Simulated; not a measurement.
# Na (P6_3/mmc): further runs

Runs on Na. Level: r2SCAN. Tasks: relaxation of cell and atoms.

All numbers are computed with an electronic-structure code; they aren't measurements. Logs are shortened: lines on timing, memory, paths and dates and some standing lists are left out, and cuts for length are marked.

## Step 1: Starting point

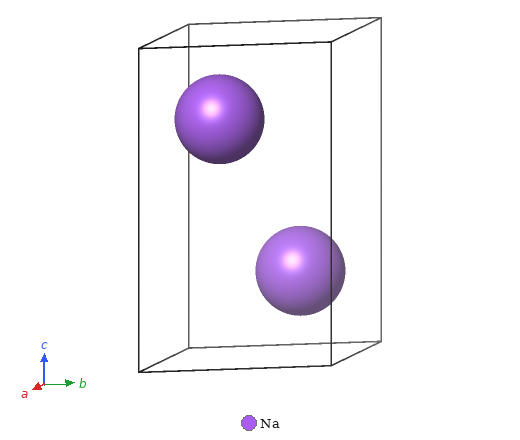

The structure, seen slightly off an axis (sodium purple).

This isn't the form of Na at room conditions, which is bcc.

## Step 2: Relaxation of cell and atoms, r2SCAN, target pressure 5 GPa, at which the enthalpy is minimised

Contents of input.yaml:

```yaml
crystal:
  lattice:
    - [3.767, 0.0, 0.0]
    - [-1.8835, 3.2623176961, 0.0]
    - [0.0, 0.0, 6.154]
  atoms:
    - { symbol: Na, position: [0.6666666667, 0.3333333333, 0.75] }
    - { symbol: Na, position: [0.3333333333, 0.6666666667, 0.25] }
hamiltonian:
  xc: r2scan
  pseudopotentials: { kind: paw }
kpoints:
  mp_grid: { grid: [8, 8, 5] }
scf:
  occupations: { method: fermi_dirac, width: 0.05 }
output:
  forces: true
  stress: true
  eigenvalues: true
relax:
  f_tol: 0.01
  max_steps: 40
  cell: { stress_tol: 0.05, p_target: 5.0 }
```

Potentials or basis: built-in PAW.

On the command line:

```console
$ dft run input.yaml --threads 2 --pin off --max-ram 5632MiB --backend cpu --events-out ev --progress --plain --runs-dir out
```

What it wrote:

```text
Warning: RAYON_NUM_THREADS=2 ignored (pool sized by the plan → 2); use --threads N
Engine: dft, aarch64-unknown-linux-gnu
Pseudopotentials: kind: paw
Pseudopotential: Na, paw, valence charge 9, recommended cutoff 500 eV (meta_gga), Na.paw
Functional definition: r2SCAN
  parameter k0 = 0.174
  parameter k1 = 0.065
  parameter a1 = 4.9479
  exchange = r2scan_x(k0 = k0, k1 = k1, a1 = a1)
  correlation = r2scan_c
Crystal: 2 atoms, lattice volume = 75.627 Å³
Basis set: ecut = 500 eV, 1919 PW (Γ), exchange–correlation on 120×120×180 points (64 copies of the dense FFT grid, shifted against one another)
Bands: 13, of which v1, the nominal top of the filled ones, is band 9 counted from 1 (8 counted from 0)
Symmetry: 24 space group operations
Space group: P63/mmc (ITA 194), of the structure as read, at distance tolerance 4.2e-5 Å
k-points: 30 of 320
Non-local potential: Na, projectors of the file, l = 0: 3, l = 1: 2, l = 2: 1
PAW form: soft (Blöchl's): semilocal exchange-correlation on the pseudo side does not see the compensation charge
PAW frozen core: Na, regenerated for the run's functional (the file was generated under x = pbe(κ = 0.804, μ = 0.2195149727645171), c = pbe(β = 0.06672455060314922))
PAW one-centre angular grid: Na, 302 points (default); XC on 339 of its mesh's 2595 points in the sphere
Initial density: superposition of atomic densities (neutral atoms: chi_scale 0, normalization atom), corrected by the library's trained network
Initial wavefunctions: pseudopotential atomic-orbital guess
Functional: x = r2scan, c = r2scan; τ floored in thin density (d = 2e-4 eV/Å³)
SCF iter   1: F=—  HF=-2977.237693 eV  |F-HF|=—  |Δ(HF+E_count)|=         —  Δρ=7.15e-3  dr2=1.72e-2  dr2_τ=2.36e-4  ethr=1.77e-3  ⟨swp⟩=4.4  Hψ=1952  notcnv=0
preconditioner: auto → none  [insulator: Δε(μ)=0.182 eV  Ē_g=5.178 eV  σ=0.050 eV  W_gap=0.56  n_scr=10 (ndim 8)  ℏωp=6.0 eV  f_vac=0.000  D(μ)=0.68/eV (n_scr^D=2)  ε∞_Penn≈2.4]
SCF iter   2: F=—  HF=-2977.227707 eV  |F-HF|=—  |Δ(HF+E_count)|=   9.99e-3  Δρ=1.48e-3  dr2=8.54e-4  dr2_τ=4.42e-4  ethr=9.57e-5  ⟨swp⟩=2.0  Hψ=1019  notcnv=0  defer=1
SCF iter   3: F=—  HF=-2977.228358 eV  |F-HF|=—  |Δ(HF+E_count)|=   6.51e-4  Δρ=4.18e-4  dr2=6.50e-5  dr2_τ=1.62e-5  ethr=4.74e-6  ⟨swp⟩=2.0  Hψ=659  notcnv=0  defer=1
SCF iter   4: F=—  HF=-2977.228468 eV  |F-HF|=—  |Δ(HF+E_count)|=   1.10e-4  Δρ=9.48e-6  dr2=1.03e-7  dr2_τ=7.32e-9  ethr=3.61e-7  ⟨swp⟩=2.2  Hψ=663  notcnv=0  defer=1
iter 5 did not close the SCF: its close was put off for the readings that it lacked (scf_convergence_deferred on its scf_iter line)
SCF iter   5: F=-2977.228468 eV  HF=-2977.228468 eV  |F-HF|=3.61e-9  |Δ(HF+E_count)|=   1.38e-7  Δρ=2.36e-6  dr2=1.37e-9  dr2_τ=8.02e-10  ethr=5.73e-10  ⟨swp⟩=2.0  Hψ=605  notcnv=0  defer=1
SCF iter   6: F=-2977.228468 eV  HF=-2977.228468 eV  |F-HF|=1.46e-11  |Δ(HF+E_count)|=   4.00e-9  Δρ=1.73e-7  dr2=1.73e-11  dr2_τ=3.06e-12  ethr=7.64e-12  ⟨swp⟩=1.3  Hψ=1242  notcnv=0
SCF 1 converged in 6 iterations: F = -2977.228468 eV  dr2 = 1.73e-11
relax step   1: F+E_penalty+E_count = -2977.22846805 eV  Δ(F+E_penalty+E_count) = +0.000e0 eV  max|allowed force component| = 2.024e-18 eV/Å  Δτ_max = 0.0000 Å  P = -0.007 GPa  Ω = 75.627 Å³  (6 SCF iters, dr2 threshold 1.00e-7 eV, accepted)
Crystal: 2 atoms, lattice volume = 65.969 Å³
Basis set: ecut = 500 eV, 1713 PW (Γ), exchange–correlation on 120×120×180 points (64 copies of the dense FFT grid, shifted against one another)
Initial density: handed on by an earlier stage of this run
Initial wavefunctions: those handed on with the density
iter 1 solved again at ethr=4.20e-6 eV; its pass at ethr=3.10e-3 eV (dr2=7.56e-4 eV) is discarded
SCF iter   1: F=—  HF=-2976.819681 eV  |F-HF|=—  |Δ(HF+E_count)|=         —  Δρ=9.91e-4  dr2=7.77e-4  dr2_τ=5.65e-2  ethr=4.20e-6  ⟨swp⟩=2.6  Hψ=3052  notcnv=0
preconditioner: auto → none  [insulator: Δε(μ)=0.214 eV  Ē_g=5.576 eV  σ=0.050 eV  W_gap=0.61  n_scr=10 (ndim 8)  ℏωp=6.5 eV  f_vac=0.000  D(μ)=0.61/eV (n_scr^D=2)  ε∞_Penn≈2.3]
SCF iter   2: F=—  HF=-2977.193128 eV  |F-HF|=—  |Δ(HF+E_count)|=   3.73e-1  Δρ=8.15e-4  dr2=2.17e-4  dr2_τ=6.40e-5  ethr=4.20e-6  ⟨swp⟩=3.0  Hψ=930  notcnv=0
SCF iter   3: F=—  HF=-2977.193291 eV  |F-HF|=—  |Δ(HF+E_count)|=   1.63e-4  Δρ=4.24e-4  dr2=5.94e-5  dr2_τ=1.72e-5  ethr=1.20e-6  ⟨swp⟩=2.7  Hψ=661  notcnv=0
[... 27 lines left out ...]
Crystal: 2 atoms, lattice volume = 53.415 Å³
Basis set: ecut = 500 eV, 1387 PW (Γ), exchange–correlation on 120×120×180 points (64 copies of the dense FFT grid, shifted against one another)
iter 1 solved again at ethr=1.44e-7 eV; its pass at ethr=3.10e-3 eV (dr2=2.58e-5 eV) is discarded
SCF iter   1: F=—  HF=-2976.964508 eV  |F-HF|=—  |Δ(HF+E_count)|=         —  Δρ=2.16e-4  dr2=2.52e-5  dr2_τ=8.81e-4  ethr=1.44e-7  ⟨swp⟩=2.0  Hψ=2828  notcnv=0
preconditioner: auto → none  [insulator: Δε(μ)=0.310 eV  Ē_g=6.244 eV  σ=0.050 eV  W_gap=0.73  n_scr=8 (ndim 8)  ℏωp=7.2 eV  f_vac=0.000  D(μ)=0.55/eV (n_scr^D=2)  ε∞_Penn≈2.3]
SCF iter   2: F=—  HF=-2976.967955 eV  |F-HF|=—  |Δ(HF+E_count)|=   3.45e-3  Δρ=1.96e-4  dr2=8.82e-6  dr2_τ=7.99e-7  ethr=1.40e-7  ⟨swp⟩=2.1  Hψ=782  notcnv=0
SCF iter   3: F=—  HF=-2976.967954 eV  |F-HF|=—  |Δ(HF+E_count)|=   7.89e-7  Δρ=1.02e-4  dr2=2.71e-6  dr2_τ=4.10e-7  ethr=4.90e-8  ⟨swp⟩=2.0  Hψ=658  notcnv=0
SCF iter   4: F=—  HF=-2976.967955 eV  |F-HF|=—  |Δ(HF+E_count)|=   1.52e-6  Δρ=4.22e-5  dr2=4.16e-7  dr2_τ=1.50e-8  ethr=1.51e-8  ⟨swp⟩=2.0  Hψ=660  notcnv=0
SCF iter   5: F=-2976.967955 eV  HF=-2976.967955 eV  |F-HF|=6.31e-8  |Δ(HF+E_count)|=   1.02e-7  Δρ=1.57e-5  dr2=6.06e-8  dr2_τ=2.77e-9  ethr=1.11e-9  ⟨swp⟩=5.0  Hψ=1897  notcnv=0
SCF 5 converged in 5 iterations: F = -2976.967955 eV  dr2 = 6.06e-8
relax step   5: F+E_penalty+E_count = -2976.96795522 eV  Δ(F+E_penalty+E_count) = -2.734e-2 eV  max|allowed force component| = 6.939e-18 eV/Å  Δτ_max = 0.0000 Å  P = +4.979 GPa  Ω = 53.415 Å³  energy of the carried Pulay correction = +1.284e-3 eV  (5 SCF iters, dr2 threshold 2.00e-7 eV, accepted)
Basis set: ecut = 500 eV, 1387 PW (Γ), exchange–correlation on 100×100×160 points (64 copies of the dense FFT grid, shifted against one another)
Initial wavefunctions: pseudopotential atomic-orbital guess (no wavefunctions were taken with the density)
iter 1 solved again at ethr=1.74e-8 eV; its pass at ethr=3.10e-3 eV (dr2=3.13e-6 eV) is discarded
SCF iter   1: F=—  HF=-2976.967217 eV  |F-HF|=—  |Δ(HF+E_count)|=         —  Δρ=6.26e-5  dr2=3.95e-7  dr2_τ=5.53e-7  ethr=1.74e-8  ⟨swp⟩=3.2  Hψ=3160  notcnv=0
preconditioner: auto → none  [insulator: Δε(μ)=0.310 eV  Ē_g=6.249 eV  σ=0.050 eV  W_gap=0.73  n_scr=8 (ndim 8)  ℏωp=7.2 eV  f_vac=0.000  D(μ)=0.54/eV (n_scr^D=2)  ε∞_Penn≈2.3]
SCF iter   2: F=—  HF=-2976.967224 eV  |F-HF|=—  |Δ(HF+E_count)|=   6.49e-6  Δρ=2.55e-5  dr2=3.96e-8  dr2_τ=1.09e-7  ethr=2.19e-9  ⟨swp⟩=2.0  Hψ=606  notcnv=0
SCF iter   3: F=—  HF=-2976.967224 eV  |F-HF|=—  |Δ(HF+E_count)|=   2.43e-7  Δρ=7.55e-6  dr2=3.18e-9  dr2_τ=1.23e-8  ethr=2.20e-10  ⟨swp⟩=2.0  Hψ=661  notcnv=0
SCF iter   4: F=-2976.967224 eV  HF=-2976.967224 eV  |F-HF|=4.50e-11  |Δ(HF+E_count)|=   3.32e-8  Δρ=3.82e-7  dr2=1.52e-11  dr2_τ=1.73e-11  ethr=1.00e-12  ⟨swp⟩=4.0  Hψ=1955  notcnv=0
SCF 6 converged in 4 iterations: F = -2976.967224 eV  dr2 = 1.52e-11
relax step   6: F+E_penalty+E_count = -2976.96722409 eV  Δ(F+E_penalty+E_count) = +7.311e-4 eV  max|allowed force component| = 6.939e-18 eV/Å  Δτ_max = 0.0000 Å  P = +4.979 GPa  Ω = 53.415 Å³  stress off target by 4.72e-2 GPa  SCF on the basis re-selected at this cell (its energy is not comparable with the rows above)  (4 SCF iters)
basis re-selected at this cell: Δ(F+E_penalty+E_count) = +7.311e-4 eV, ΔP = -0.000 GPa vs the last step (what re-selecting the basis moved, of the pressure what is left beyond the Pulay correction that the steps carried, after the strain that the cell walked since its last selection, with what the two solves' SCF thresholds leave and, on support functions, any second-order correction that the steps lacked; it is no measure of the basis error at this ecutwfc). The dense FFT grid was sized anew with the basis: this SCF ran on 25×25×40 points, the steps before it on 30×30×45, so part of this shift can come from that change (see relax.cell in the input reference). This SCF's stress stands 4.72e-2 GPa from its target on what of the cell is left free (relax.cell.stress_tol is 5.00e-2 GPa) and its largest allowed force component is 6.94e-18 eV/Å (relax.f_tol is 1.00e-2 eV/Å): within both
SCF converged after 4 iterations
Free energy (F): -2976.967224 eV
Harris-Foulkes:  -2976.967224 eV  (|F-HF|=4.50e-11)
Internal energy: -2976.962594 eV  (E = F + TS)
E sigma→0 (E₀):  -2976.964909 eV
Entropy (-TS):   -0.004630 eV (-2.315 meV/atom)
Fermi energy:    3.411350 eV
--- Per-component energies (eV) ---
  E_band       = -472.202930
  E_kinetic    = 242.087768
  E_local      = -2691.223709  (includes V_loc(G=0)·N_el)
  E_nonlocal   = 232.428918
  E_hartree    = 974.715698
  E_xc         = -72.580484
  E_vxc        = -108.847442  (∫ρ·V_xc dr)
  E_paw        = -535.402368  (= ΣΔE_a)
  E_vpaw       = -105.565109  (= ΣTr[D̂ρ^β])
  E_aug_tail   = -0.000001  (compensation charges beyond the density's cutoff)
  E_vtau       = 9.485102  (kinetic-family band-sum trace: ∫τ·v_τ [+ j·A + Jᵃ·Aᵃ] dr)
  E_ewald      = -1126.935883
  E_core_change = -0.052535  (= ΣΔE_core)
  E_smearing   = -0.004630  (= −TS)
  E_closure    = -0.000000  (closes the sum)
  Σ components = -2976.967224   (vs F -2976.967224, Δ=0.00e0)
--- Forces (eV/Å), atoms counted from 1 ---
  atom   1  Na     0.00000000     0.00000000     0.00000000
  atom   2  Na    -0.00000000    -0.00000000    -0.00000000
  max |Σ_I F_I| component: 0.00e0 eV/Å
--- Stress (GPa, compression-positive) ---
        4.992039      -0.000000       0.000000
       -0.000000       4.992039       0.000000
        0.000000       0.000000       4.952754
  P = ⅓ Tr σ = 4.9789 GPa (49.789 kbar)
--- Band table (eV; the first three rows and the last of 30) ---
  k-point 0: bands = ["-51.9260", "-51.9170", "-22.4088", "-22.3099", "-22.3099", "-22.2953", "-22.2949", "-22.2949", "-0.8459", "4.0779", "5.0713", "16.0567", "16.0567"]
  k-point 1: bands = ["-51.9251", "-51.9179", "-22.3981", "-22.3085", "-22.3085", "-22.3064", "-22.2964", "-22.2964", "-0.6190", "2.6302", "6.8740", "15.3620", "16.1903"]
  k-point 2: bands = ["-51.9229", "-51.9201", "-22.3701", "-22.3351", "-22.3047", "-22.3047", "-22.3001", "-22.3001", "0.0538", "1.1503", "9.4237", "12.3083", "16.5406"]
  k-point 29: bands = ["-51.9159", "-51.9155", "-22.3864", "-22.3828", "-22.3562", "-22.3465", "-22.3172", "-22.3136", "5.1082", "5.4585", "6.3788", "6.4557", "8.4114"]
--- Relaxed structure (5 steps of the walk, 5 accepted, 1 SCFs on fresh bases) ---
  F+E_penalty+E_count = -2976.96722409 eV   max|allowed force component| = 6.939e-18 eV/Å   (the final SCF, on the basis selected at the relaxed cell)
  cell:  # Å, volume = 53.4151 Å³
    - [3.3713656510745595, 2.2874330291920355e-34, -2.2874330291920355e-34]
    - [-1.6856828255372798, 2.9196882992768325, -1.347578198132052e-17]
    - [-3.736889530542292e-34, -2.5420566002123638e-17, 5.426523683579478]
  atoms:
    - { symbol: Na, position: [0.6666666666666666, 0.3333333333333333, 0.7500000000000001] }
    - { symbol: Na, position: [0.3333333333333333, 0.6666666666666666, 0.24999999999999997] }
```

Wall time 14 s (2 threads of Arm Neoverse V1, shared host); peak memory 0.48 GiB.

What came out:

```
Free energy                                            : -2976.9672 eV
Relaxed volume                                         : 26.71 Å³/atom
Relaxed cell                                           : a = 3.371 Å, b = 3.371 Å, c = 5.427 Å, α = 90.00°, β = 90.00°, γ = 120.00°
Space group after relaxing (to 0.05 Å)                 : P6_3/mmc (No. 194)
Energy change on relaxing (the enthalpy is what falls) : +130.6 meV/atom
Ionic steps                                            : 6
Pressure after relaxing                                : 5.0 GPa
Band gap on the k mesh                                 : none (metal or under the smearing width)
```

The path:
```
step  energy change (eV)  largest force (eV/Å)  volume (Å³)
   1              0.0000                0.0000        75.63
   2              0.0351                0.0000        65.97
   3              0.1665                0.0000        56.96
   4              0.2879                0.0000        52.57
   5              0.2605                0.0000        53.42
   6              0.2612                0.0000        53.42
```

Final structure:
```cif
data_structure
_symmetry_space_group_name_H-M 'P 1'
_symmetry_Int_Tables_number 1
_cell_length_a 3.3714
_cell_length_b 3.3714
_cell_length_c 5.4265
_cell_angle_alpha 90.000
_cell_angle_beta 90.000
_cell_angle_gamma 120.000
_cell_volume 53.42
loop_
_atom_site_label
_atom_site_type_symbol
_atom_site_fract_x
_atom_site_fract_y
_atom_site_fract_z
_atom_site_occupancy
Na1 Na 0.66667 0.33333 0.75000 1
Na2 Na 0.33333 0.66667 0.25000 1
```

Levels at points of the mesh, in eV from the Fermi level:
| k point | band 7 | band 8 | band 9 | band 10 | band 11 | band 12 |
| --- | --- | --- | --- | --- | --- | --- |
| (0.00, 0.00, 0.00) | -25.71 | -25.71 | -4.26 | 0.67 | 1.66 | 12.65 |
| (0.00, -0.50, 0.00) | -25.73 | -25.72 | 0.17 | 0.62 | 4.65 | 5.12 |

Caveat: the volume moved by over 15 % within the run, which can make the end points rough; the plane-wave basis is chosen anew once the cell has moved, so the energies of steps on either side of that aren't comparable; the PAW data sets come from PBE, with cores solved anew for the run's functional, which leaves a small shift of forces and pressure.

## Step 3: Relaxation of cell and atoms, r2SCAN, target pressure 10 GPa, at which the enthalpy is minimised

input.yaml: that of step 2 with these lines changed.

```diff
@@ -19,2 +19,6 @@
   eigenvalues: true
+  write_density: true
+  write_potential: true
+  elf: true
+  volumetric_format: npy
 relax:
@@ -22,2 +26,2 @@
   max_steps: 40
-  cell: { stress_tol: 0.05, p_target: 5.0 }
+  cell: { stress_tol: 0.05, p_target: 10.0 }
```

Potentials or basis: built-in PAW.

On the command line:

```console
$ dft run input.yaml --threads 2 --pin off --max-ram 5632MiB --backend cpu --events-out ev --progress --plain --runs-dir out
```

Run time: 19 s. Hardware: 2 threads of Arm Neoverse V1, shared host; peak memory 0.49 GiB.

It converged, with:

* Free energy: -2976.5997 eV
* Relaxed volume: 22.63 Å³/atom
* Relaxed cell: a = 3.191 Å, b = 3.191 Å, c = 5.132 Å, α = 90.00°, β = 90.00°, γ = 120.00°
* Space group after relaxing (to 0.05 Å): P6_3/mmc (No. 194)
* Energy change on relaxing (the enthalpy is what falls): +314.4 meV/atom
* Ionic steps: 8
* Pressure after relaxing: 10.0 GPa
* Band gap on the k mesh: none (metal or under the smearing width)

Step by step:
```
step  energy change (eV)  largest force (eV/Å)  volume (Å³)
   1              0.0000                0.0000        75.63
   2              0.0411                0.0000        65.29
   3              0.1883                0.0000        56.05
   4              0.4808                0.0000        47.88
   5              0.6619                0.0000        44.72
   6              0.6260                0.0000        45.28
   7              0.6274                0.0000        45.26
   8              0.6287                0.0000        45.26
```

Final structure:
```cif
data_structure
_symmetry_space_group_name_H-M 'P 1'
_symmetry_Int_Tables_number 1
_cell_length_a 3.1910
_cell_length_b 3.1910
_cell_length_c 5.1323
_cell_angle_alpha 90.000
_cell_angle_beta 90.000
_cell_angle_gamma 120.000
_cell_volume 45.26
loop_
_atom_site_label
_atom_site_type_symbol
_atom_site_fract_x
_atom_site_fract_y
_atom_site_fract_z
_atom_site_occupancy
Na1 Na 0.66667 0.33333 0.75000 1
Na2 Na 0.33333 0.66667 0.25000 1
```

Levels at points of the mesh, in eV from the Fermi level:
| k point | band 5 | band 6 | band 7 | band 8 | band 9 | band 10 | band 11 | band 12 | band 13 |
| --- | --- | --- | --- | --- | --- | --- | --- | --- | --- |
| (0.00, 0.00, 0.00) | -25.75 | -25.72 | -25.72 | -25.72 | -4.72 | 0.72 | 1.85 | 13.72 | 13.72 |
| (0.00, -0.50, 0.00) | -25.82 | -25.79 | -25.77 | -25.74 | 0.15 | 0.71 | 4.89 | 5.64 | 6.40 |

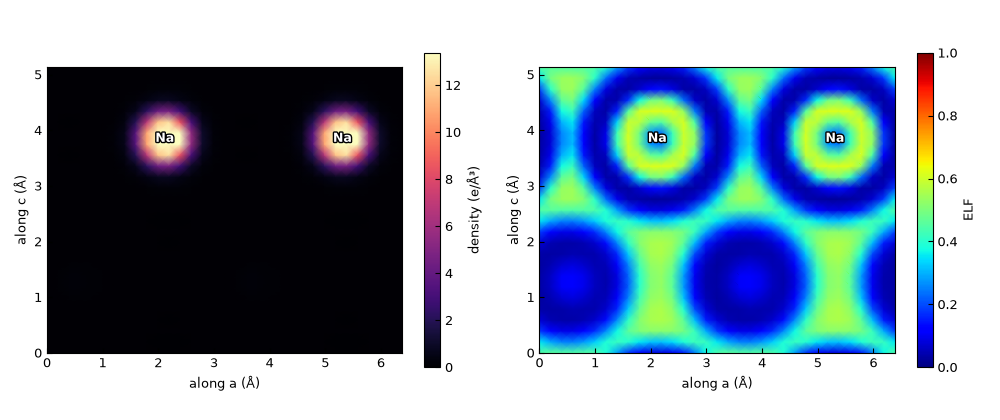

Density (left) and ELF (right) in the ac plane at y = 0.333 (fractional), which holds Na. Only atoms in the plane are labelled; the density scale stops at 13.37 e/Å³. Both are smooth pseudo-fields of the valence electrons: close to the nuclei they are not physical.

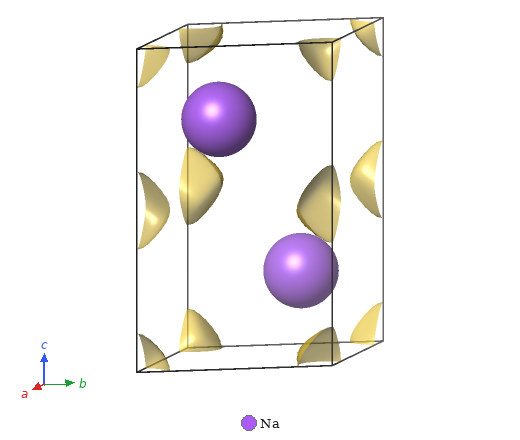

Surface of ELF = 0.62, just under the lower of the main maxima, in one cell; it is cut at the cell's faces.

The highest ELF values outside the cores: 0.68 between the atoms, 2.2 Å from Na.

Caveat: the volume moved by over 15 % within the run, which can make the end points rough; the plane-wave basis is chosen anew once the cell has moved, so the energies of steps on either side of that aren't comparable; the PAW data sets come from PBE, with cores solved anew for the run's functional, which leaves a small shift of forces and pressure.
